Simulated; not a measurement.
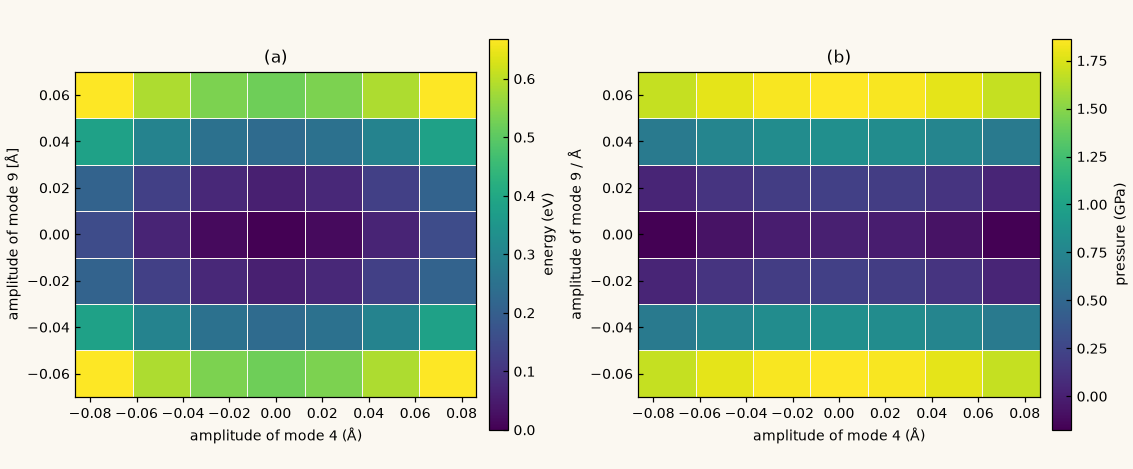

C (Fd-3m, No. 227; 4 atoms in the cell). 
- The energy is mapped over two normal modes frozen in (zone-centre modes of the 4-atom cell of this scan, which folds in the wave vector (0, 0, 1/2) of the primitive cell).
- Coordinates scanned: (1) amplitude of mode 4 (560 cm⁻¹), largest displacement; (2) amplitude of mode 9 (1284 cm⁻¹), largest displacement.
- Nothing is relaxed (the cell and all other modes fixed).
- The scan uses a 7 × 7 grid; 16 points were computed and 33 follow by symmetry.
- Points are written as (first, second).
- All energies are given in eV per cell relative to the lowest grid point.
- All numbers below come from an electronic-structure code, DFT r2SCAN, scalar-relativistic, plane waves, PAW. Settings: cutoff 520 eV, k-mesh 12×12×10 in the order of the run's cell vectors, gaussian smearing 0.05 eV, no spin polarisation.

Panel (a) is the energy and panel (b) the computed pressure on the same grid.

Drawn: one coloured cell a grid point.

Question: How does the pressure vary over the map, and what is it at the lowest grid point?

Answer: It runs from −0.17 GPa at (−0.074 Å, 0.00 Å) to 1.86 GPa at (0.000 Å, −0.06 Å). At the lowest grid point, (0.000 Å, 0.00 Å), it is 0.01 GPa.

```csv
"second ↓, first →",−0.074,−0.049,−0.025,0.000,0.025,0.049,0.074
0.06,1.68,1.78,1.84,1.86,1.84,1.78,1.68
0.04,0.65,0.75,0.81,0.83,0.81,0.75,0.65
0.02,0.04,0.13,0.19,0.21,0.19,0.13,0.04
0.00,−0.17,−0.08,−0.01,0.01,−0.01,−0.08,−0.17
−0.02,0.04,0.13,0.19,0.21,0.19,0.13,0.04
−0.04,0.65,0.75,0.81,0.83,0.81,0.75,0.65
−0.06,1.68,1.78,1.84,1.86,1.84,1.78,1.68
```

The run behind this (4 atoms in its input) took 7 min on one thread of Arm Neoverse V2. Command: `dft run input.yaml --threads 1 --pin off --max-ram 2048MiB --backend cpu --events-out ev --progress --plain --runs-dir out`. The host was shared with other jobs. The program was a development build.
